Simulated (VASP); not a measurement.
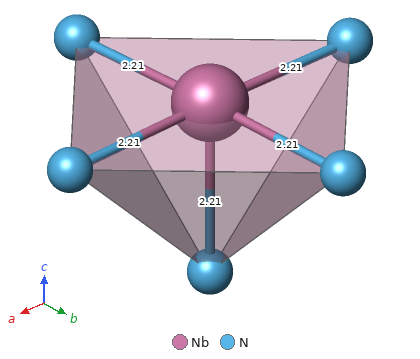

Coordination of Nb2 (4e) in Nb₄N₃ (I4/mmm); bond lengths in Å. The shape measure S (0 to 100) is the computed least-squares distance from an ideal polyhedron; S = 0 means ideal. Origin: a cell listed in the Materials Project, as set up for an electronic-structure calculation.

Name the coordination polyhedron and say how regular it is.

Answer. NbN5: an essentially ideal square pyramid (coordination number 5, S = 0.01; next best trigonal bipyramid, S = 7.6).

The PBE single point behind this (7 atoms in its input) took 5.1 min on one MPI rank of Intel Xeon 6975P-C (Granite Rapids). Command: `mpirun -np 1 vasp_std > vasp.out`. The host was shared, so the time is rough.
